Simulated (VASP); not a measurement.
```
CELL_PARAMETERS angstrom
5.45100 0.00000 5.45100
5.45100 5.45100 0.00000
0.00000 5.45100 5.45100
ATOMIC_POSITIONS crystal
Al 0.00000 0.00000 0.00000
Al 0.00000 0.50000 0.00000
Al 0.50000 0.00000 0.00000
Al 0.50000 0.50000 0.00000
Al 0.00000 0.00000 0.50000
Al 0.00000 0.50000 0.50000
Al 0.50000 0.00000 0.50000
Al 0.50000 0.50000 0.50000
P 0.37500 0.37500 0.37500
P 0.37500 0.87500 0.37500
P 0.87500 0.37500 0.37500
P 0.87500 0.87500 0.37500
P 0.37500 0.37500 0.87500
P 0.37500 0.87500 0.87500
P 0.87500 0.37500 0.87500
P 0.87500 0.87500 0.87500
```

Space group F-43m; computed pressure about 3 GPa in this cell.

All numbers below come from VASP, Kohn-Sham DFT of a periodic cell, PBE, VASP PAW PBE potentials, recommended.

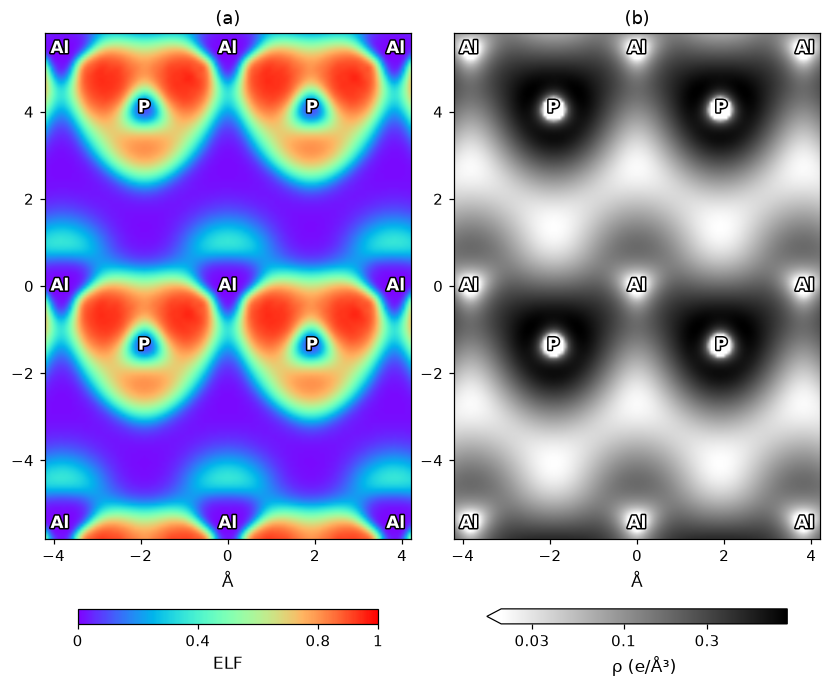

AlP. (a) electron localisation function; (b) valence pseudo-density on the (11̄0) plane of the calculation cell.

Core electrons are frozen (PAW), and the valence fields are smoothed inside the atomic spheres.

**What does the map show?**

Atoms in the plane: Al and P. Al–P (2.36 Å): ρ is about 0.52 e/Å³ halfway; the ELF peaks at about 0.95 between the atoms; a shared electron pair. Between the atoms the lowest density in this plane is 0.02 e/Å³.

**Metal or insulator at this level of theory?**

It is gapped, with a Kohn–Sham gap of 2.2 eV on the k-point mesh (the band edges may lie off the mesh, which would make the gap smaller).

The PBE single point behind this (16 atoms in its input) took 3 min of wall time on one MPI rank of Intel Xeon Platinum 8559C (Emerald Rapids). Command: `mpirun -np 1 vasp_std > vasp.out`. The host was shared, so the time is rough.
